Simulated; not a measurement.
The calculation's input:

```
crystal:
  lattice:
    - [4.706001, 0.0, 0.0]
    - [0.0, 4.706001, 0.0]
    - [0.0, 0.0, 4.988869]
  atoms:
    - { symbol: O, position: [0.595569, 0.264971, 0.507117] }
    - { symbol: O, position: [0.404431, 0.735029, 0.007117] }
    - { symbol: O, position: [0.764971, 0.904431, 0.257117] }
    - { symbol: O, position: [0.235029, 0.095569, 0.757117] }
    - { symbol: O, position: [0.735029, 0.404431, 0.992883] }
    - { symbol: O, position: [0.264971, 0.595569, 0.492883] }
    - { symbol: O, position: [0.904431, 0.764971, 0.742883] }
    - { symbol: O, position: [0.095569, 0.235029, 0.242883] }
    - { symbol: O, position: [0.96935, 0.03065, 0.75] }
    - { symbol: O, position: [0.03065, 0.96935, 0.25] }
    - { symbol: O, position: [0.53065, 0.53065, 0.5] }
    - { symbol: O, position: [0.46935, 0.46935, 0.0] }
basis:
  ecutwfc: 420
kpoints:
  mp_grid: { grid: [6, 6, 6] }
hamiltonian:
  xc: pbesol
scf:
  occupations: { method: gaussian, width: 0.02 }
output:
  forces: true
  stress: true
  eigenvalues: true
  populations: true
  write_density: true
  write_potential: true
  elf: true
  volumetric_format: npy
```

Command:

```sh
dft run input.yaml --threads 2 --pin off --max-ram 3584MiB --backend cpu --events-out ev --progress --plain --runs-dir out
```

Below, planes, directions and counts refer to the conventional cell (a = 4.71 Å, b = 4.71 Å, c = 4.99 Å, α = 90.00°, β = 90.00°, γ = 90.00°).

Space group P4₁2₁2; a cell that goes back to a database of computed crystals (as listed there, or changed since), not necessarily the ambient phase; not relaxed (largest force 0.9 eV/Å); computed pressure about 13 GPa in this cell.

Method: DFT PBEsol, scalar-relativistic, plane waves, PAW.

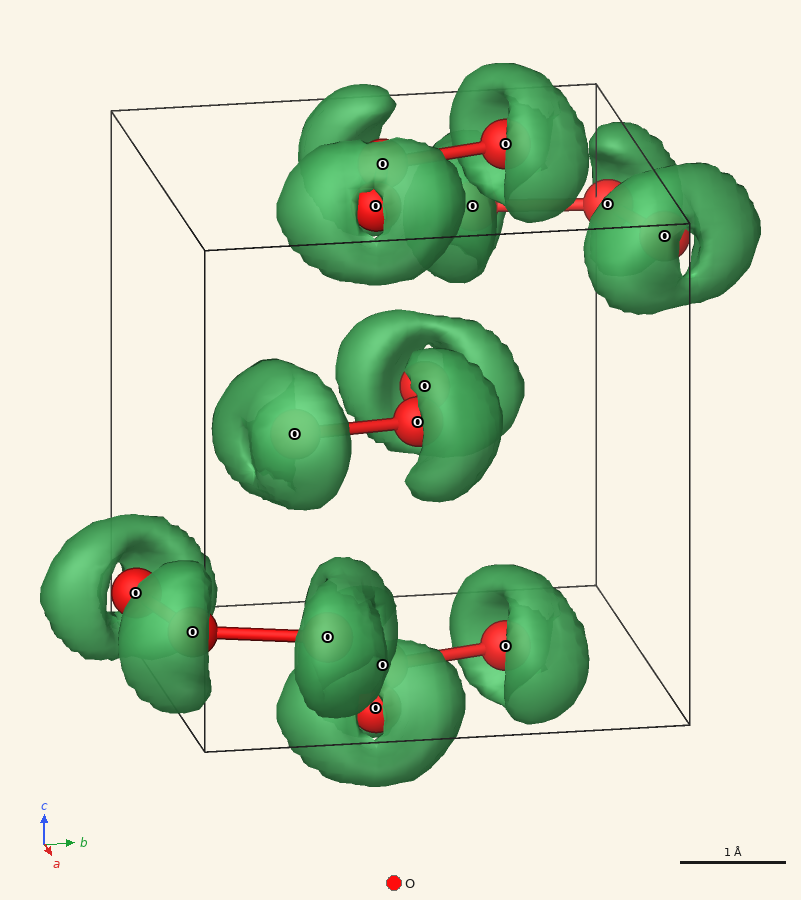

O. Isosurface of the ELF at 0.8 (green), seen at an oblique angle. Core shells and regions of very low density are left out. Sticks mark near contacts.

Question: Describe the localisation domains.

Answer: At this value the surface marks out four lobes on O, pointing away from the bonds (lone pairs, which may merge into one lobe) and eight regions wrapped around O (the valence shell of each), counted in one cell of 12 atoms. Regions shared between cells count once. Profiles from the grid: O–O (1.29 Å): the ELF peaks at about 0.75 between the atoms (a shared electron pair).

Question: Does the calculation give a band gap?

Answer: It is gapped, with a Kohn–Sham gap of 0.77 eV at the computed k-points, an upper bound to the gap of this method.

Time and hardware: the PBEsol single point behind this (12 atoms in its input) took 22 s of wall time on 2 threads of Arm Neoverse N1, with a peak memory of 0.41 GiB. The host was shared, so the time is rough. The program was a development build.
